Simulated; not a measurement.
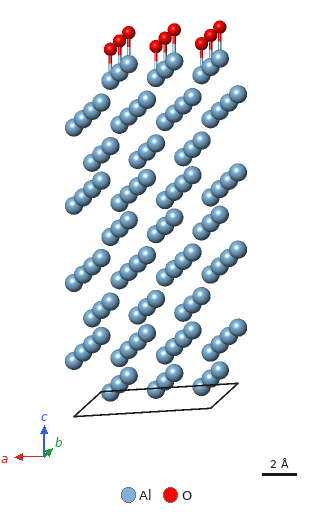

A slab of composition Al$_{9}$O (cut from the P6_3/mmc phase), before the constrained relaxation. The picture is a ball-and-stick view of the 3 × 3 repeat of the cell, outlined in the plane, without the vacuum, seen from a free direction.

Case: O put at a top Al site. The slab is the (0 0 1) face of Al with O on it. 4 atoms are held fixed.

All numbers below come from DFT PBEsol, scalar-relativistic, plane waves, PAW.

Input
```yaml
crystal:
  lattice:
    - [2.8362844918, 0.0, 0.0]
    - [-1.4181422459, 2.4562944222, 0.0]
    - [0.0, 0.0, 37.6442989108]
  atoms:
    - { symbol: Al, position: [0.3333333333, 0.6666666667, 0.2257978033] }
    - { symbol: Al, position: [0.0, 0.0, 0.2877072406] }
    - { symbol: Al, position: [0.6666666667, 0.3333333333, 0.3496166779] }
    - { symbol: Al, position: [0.0, 0.0, 0.4115261153] }
    - { symbol: Al, position: [0.3333333333, 0.6666666667, 0.4729161237] }
    - { symbol: Al, position: [0.0, 0.0, 0.5342805556] }
    - { symbol: Al, position: [0.6666666667, 0.3333333333, 0.5966221375] }
    - { symbol: Al, position: [0.0, 0.0, 0.6583877038] }
    - { symbol: Al, position: [0.3333333333, 0.6666666667, 0.7209215701] }
    - { symbol: O, position: [0.3333333333, 0.6666666667, 0.7708627312] }
basis:
  ecutwfc: 420
kpoints:
  mp_grid: { grid: [12, 12, 1] }
hamiltonian:
  xc: pbesol
scf:
  occupations: { method: gaussian, width: 0.1 }
output:
  forces: true
  eigenvalues: true
  write_density: true
  write_potential: true
  elf: true
  volumetric_format: npy
relax:
  adjacent_minimum: "off"
  f_tol: 0.03
  max_steps: 70
  constraints: [{ sites: [0, 1, 2, 3] }]
efield:
  axis: 3
  dipole_correction: true
  ramp_width: 0.04
```

Run as
```bash
dft run input.yaml --threads 1 --pin off --max-ram 2560MiB --backend cpu --events-out ev --progress --plain --runs-dir out
```

What does the optimiser find from here?

Answer. The energy falls by 0.382 eV per cell of the calculation in 4 accepted moves (5 points after the start). Largest force component left free by the constraints: 3 eV/Å at the start, 0.019 eV/Å at the end. 1 step only repeated the SCF at the same geometry. O10 moves most: 0.28 Å along the normal (−c). Largest moves by element: O 0.28 Å, Al 0.08 Å. The lattice vectors keep their values. Among the contacts that change: Al9–O10 1.880 → 1.677 Å.

Step by step:

| step | E − E(0), meV/atom | largest force component, eV/Å | note |
| --- | --- | --- | --- |
| 0 | 0.00 | 2.9625 |  |
| 1 | -24.65 | 2.1817 |  |
| 2 | -26.53 | 2.9479 |  |
| 3 | -38.12 | 0.1514 |  |
| 4 | -38.17 | 0.0193 |  |
| 5 | -38.17 | 0.0192 | same geometry, SCF repeated |

After the run, drawn alike:

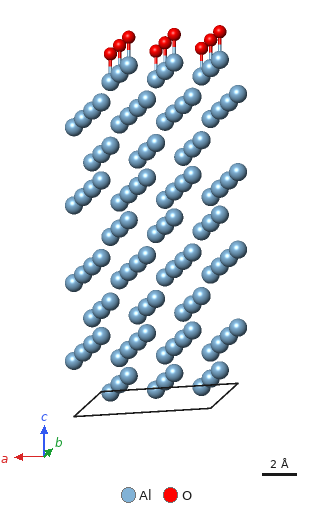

Limits of the set-up: the cell has an odd number of electrons but was run without spin polarisation; the periodic images lie only 2.8 Å apart, so the values are limited by the cell's size.

Timing: the PBEsol relaxation behind this (10 atoms in its input) took 47 s of wall time on one thread of Intel Xeon 6975P-C (Granite Rapids), with a peak memory of 0.53 GiB. The host was shared, and the program was a development build.
